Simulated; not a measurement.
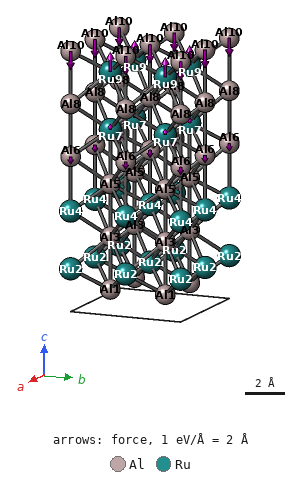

Starting geometry of a slab of composition Al3Ru2 (cut from the I4/mmm phase) with the computed forces as purple arrows. The picture is a ball-and-stick view of the 2 × 2 repeat of the cell, outlined in the plane, without the vacuum, seen slightly off an axis.

Case: clean slab, lower half held. The slab is the (0 0 1) face of Al3Ru2. 5 atoms are held fixed.

These are results of DFT PBE, scalar-relativistic, plane waves, PAW, not measurements. Settings: plane-wave cutoff 420 eV; k-point mesh 9 × 9 × 1; occupations gaussian; smearing width 0.1 eV; no spin polarisation; dipole correction; atoms relaxed in a fixed cell; force threshold 0.03 eV/Å; at most 70 steps.

Is this structure relaxed? If not, where do the atoms go?

Answer. It isn't relaxed: the largest force vector, on Ru9, is 0.53 eV/Å. The final displacements follow the starting forces only in part (cosine between the two patterns 0.63). The atom that moves furthest is Al10 (0.073 Å along the normal (−c)). By element the largest moves are Al 0.073 Å, Ru 0.016 Å. The cell stays as it was. Some distances before and after: Ru4–Al6 2.874 → 2.838 Å, Ru9–Al10 2.530 → 2.495 Å, Al8–Al10 2.784 → 2.753 Å, Al8–Ru9 2.669 → 2.693 Å. Bond angles that change, for instance: Ru9–Al10–Ru9 120.2° → 123.0°. After 2 geometry steps the energy has fallen by 23.1 meV per cell of the calculation. Largest force component: 0.53 eV/Å at the start, 0.028 eV/Å at the end.

Run time: a run of the PBE relaxation behind this (10 atoms in its input) took 35 s on one thread of AMD EPYC 9R45 (Zen 5), with a peak memory of 0.59 GiB. Command: `dft run input.yaml --threads 1 --pin off --max-ram 2560MiB --backend cpu --events-out ev --progress --plain --runs-dir out`. The host was shared with other jobs. The program was a development build.
